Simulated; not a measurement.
System: a single 1H layer of WS₂, 3 atoms in the cell.

```xyz
3
Lattice="3.1835 0.0000 0.0000 -1.5918 2.7570 0.0000 0.0000 0.0000 16.9506" Properties=species:S:1:pos:R:3 pbc="T T T"
W     0.0000    0.0000    0.0000
S     0.0000    1.8380    1.5595
S     0.0000    1.8380   15.3911
```

PBEsol, built-in PAW, no spin polarisation, no spin-orbit coupling, 10×10×2 k mesh, 420 eV cutoff.

What will the band structure and density of states look like? The path is Γ–M–K–Γ.

The bands leave a gap. The gap along this path is 1.77 eV, from the valence-band top at Γ to the conduction-band bottom at K; the smallest direct gap, at K, is only slightly larger at 1.78 eV. At K the top valence band lies only 0.01 eV lower. The top valence level at Γ is a single band, not degenerate (spin aside). The top valence band spans 1.2 eV and the lowest conduction band 1.1 eV. The direct gaps are 2.89 eV at Γ, 3.75 eV at M and 1.78 eV at K.

Spin-orbit coupling is left out, which matters for W. The PAW data sets were made with another functional. The measured monolayer has a direct gap at K; the cell width and spin-orbit coupling decide how near Γ comes to the top. LDA, GGA and most meta-GGA functionals understate gaps.

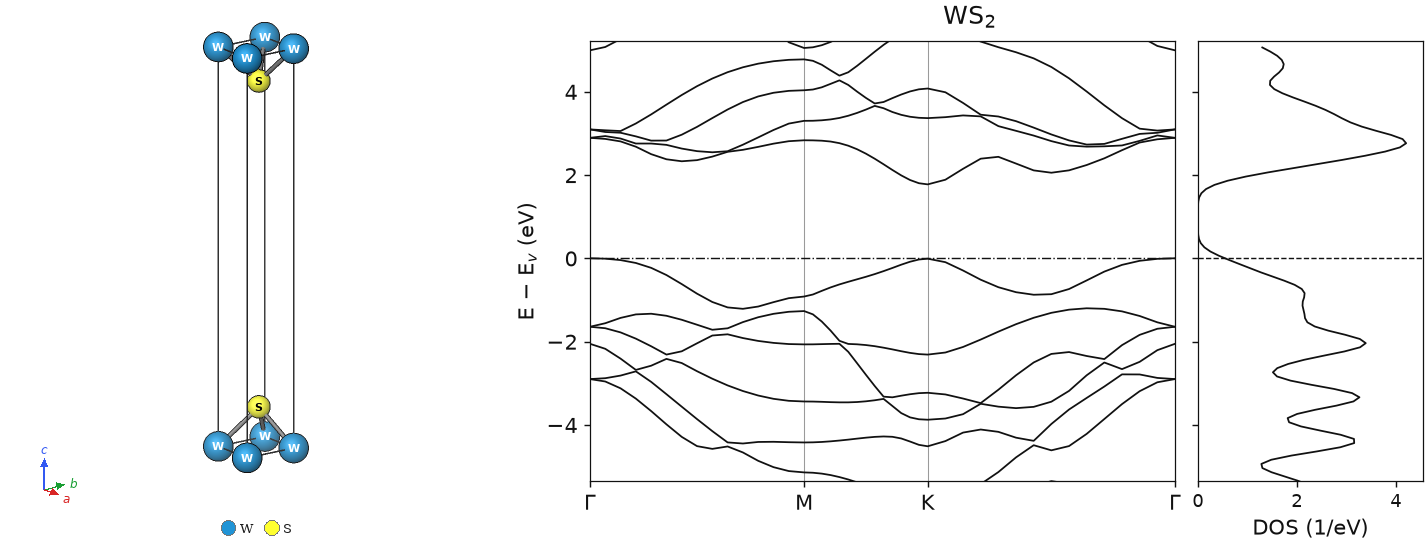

Band structure and density of states, beside the structure. Energies are counted from the top of the valence band. The DOS curve is built from the levels of the k mesh with Gaussians 0.55 eV wide, which also blur the band edges; ripples of that width can come from the mesh.

Time and hardware: a run of the PBEsol band structure behind this (3 atoms in its input) needed 38 s of wall time on one thread of Intel Xeon at 2.3 GHz, with a peak memory of 0.55 GiB. Command: `dft run input.yaml --threads 1 --pin off --max-ram 3584MiB --backend cpu --events-out ev --progress --plain --runs-dir out`. The host was shared with other jobs. The program was a development build.
